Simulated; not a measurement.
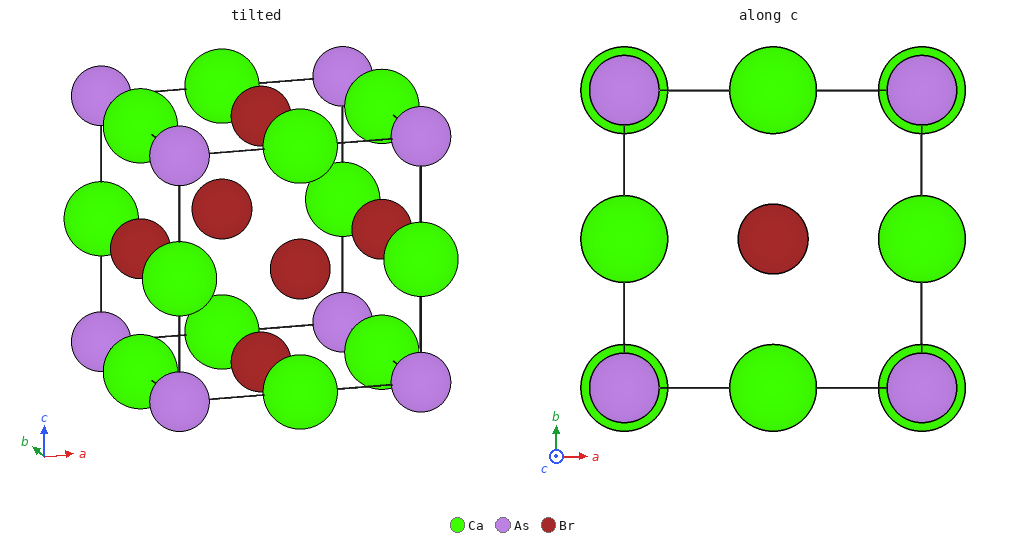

Shown here is a spheres-only view of the crystal, taken slightly off an axis and along the c axis. The parallelepiped is the conventional unit cell.

Ca$_{3}$AsBr$_{3}$, space group Pm-3m (No. 221), a = 5.922 Å, b = 5.922 Å, c = 5.922 Å, α = 90.00°, β = 90.00°, γ = 90.00°. The initial geometry was a structure listed in the Materials Project. Earlier steps of the study, as a rule a relaxation of our own, may have changed the cell and positions, so they can lie some per cent off the listed ones. An electronic-structure calculation with the program was run on it.

This one geometry was computed with an electronic-structure code (DFT, plane waves, PAW) at five levels of theory: PBE with spin-orbit coupling, HSE06, PBE0, r2SCAN and PBE. It was relaxed beforehand with r2SCAN.

> How does the band gap change with the level of theory?

PBE with spin-orbit coupling: a gap of 1.56 eV, direct; PBE: a gap of 1.64 eV, direct; r2SCAN: a gap of 2.01 eV, direct; HSE06: a gap of 2.53 eV, direct; PBE0: a gap of 3.20 eV, direct.

> Collect the results in a table.

| level | cutoff (eV) | k-mesh of the run's cell | gap (eV) | pressure (GPa) |
| --- | --- | --- | --- | --- |
| PBE with spin-orbit coupling | 420 | 4×4×4 | 1.56 | 0.6 |
| HSE06 | 420 | 4×4×4 | 2.53 | 0.4 |
| PBE0 | 420 | 4×4×4 | 3.20 | 0.3 |
| r2SCAN | 500 | 4×4×4 | 2.01 | 0.0 |
| PBE | 420 | 4×4×4 | 1.64 | 0.6 |

Gaps are taken on the k-mesh, the band path or extra points of each run.

Run times: 5 timed runs behind this (inputs of 7 atoms) took 2.5 to 55 s of wall time each (median 8.1 s), on 4 threads of Intel Xeon 6975P-C (Granite Rapids). Of these: PBE band structure, 2.5 s; r2SCAN single point, 2.6 s; HSE06 single point, 53 s; PBE0 single point, 55 s. The times give a sense of scale, and aren't a controlled comparison. The hosts were shared with other jobs. The program was a development build.
